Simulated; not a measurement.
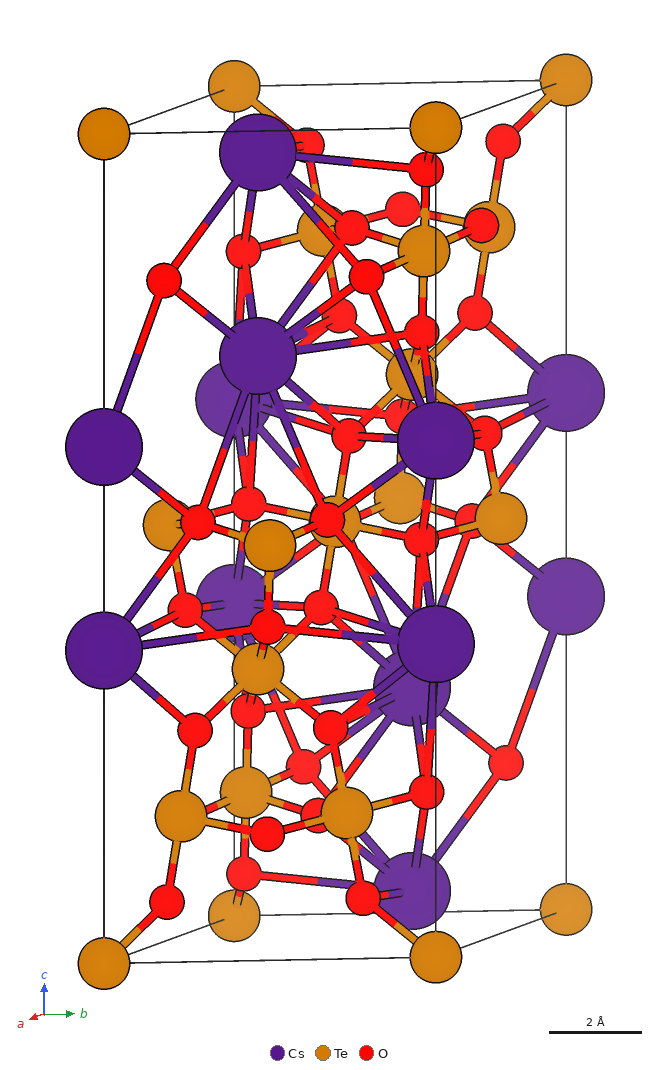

Crystal structure, ball-and-stick style, seen slightly off an axis. The box is the conventional unit cell; atoms on or close to its faces, edges and corners are drawn wherever they repeat.

CsTe$_{2}$O$_{6}$, space group R-3m (No. 166), a = 7.317 Å, b = 7.317 Å, c = 18.371 Å, α = 90.00°, β = 90.00°, γ = 120.00°. The structure comes from a structure listed in the Materials Project. Earlier steps of the study, as a rule a relaxation of our own, may have changed the cell and positions, so they can lie some per cent off the listed ones. The program was used for an electronic-structure calculation on it.

This one geometry was computed with an electronic-structure code (DFT, plane waves, PAW) at five levels of theory: r2SCAN, PBE0, PBE with spin-orbit coupling, HSE06 and PBE. It was relaxed beforehand with r2SCAN.

### Which level gives the highest pressure at this volume, and what does that say about its equilibrium volume?

Highest: PBE with spin-orbit coupling (5.5 GPa) and PBE (5.5 GPa), which points to the largest equilibrium volume. Lowest, with the smallest volume: PBE0 (-1.4 GPa) and HSE06 (-1.3 GPa). Levels within 0.5 GPa of each other can't be told apart.

### How does the band gap change with the level of theory?

PBE: a gap of 0.79 eV, indirect, though the smallest direct gap is only 4 meV larger; PBE with spin-orbit coupling: a gap of 0.80 eV, indirect, though the smallest direct gap is only 3 meV larger; r2SCAN: a gap of 0.97 eV, indirect, though the smallest direct gap is only 8 meV larger; HSE06: a gap of 1.53 eV, indirect; PBE0: a gap of 2.16 eV, indirect.

### Collect the results in a table.

| level | cutoff (eV) | k-mesh of the run's cell | gap (eV) | pressure (GPa) |
| --- | --- | --- | --- | --- |
| r2SCAN | 500 | 4×4×4 | 0.97 | 0.0 |
| PBE0 | 420 | 4×4×4 | 2.16 | -1.4 |
| PBE with spin-orbit coupling | 420 | 4×4×4 | 0.80 | 5.5 |
| HSE06 | 420 | 4×4×4 | 1.53 | -1.3 |
| PBE | 420 | 4×4×4 | 0.79 | 5.5 |

Gaps are taken on the k-mesh, the band path or extra points of each run.

Run times: 5 timed runs behind this (inputs of 18 atoms) needed 4.9 s to 2.3 min of wall time each (median 12 s), on one NVIDIA H100 GPU, with 4 threads of AMD EPYC 7R13 (Zen 3). Of these: r2SCAN single point, 8.5 s; PBE band structure, 12 s; HSE06 single point, 2.3 min; PBE0 single point, 2.3 min. Each time covers all that its run computed. The hosts were shared, so the times are rough. The program was a development build.
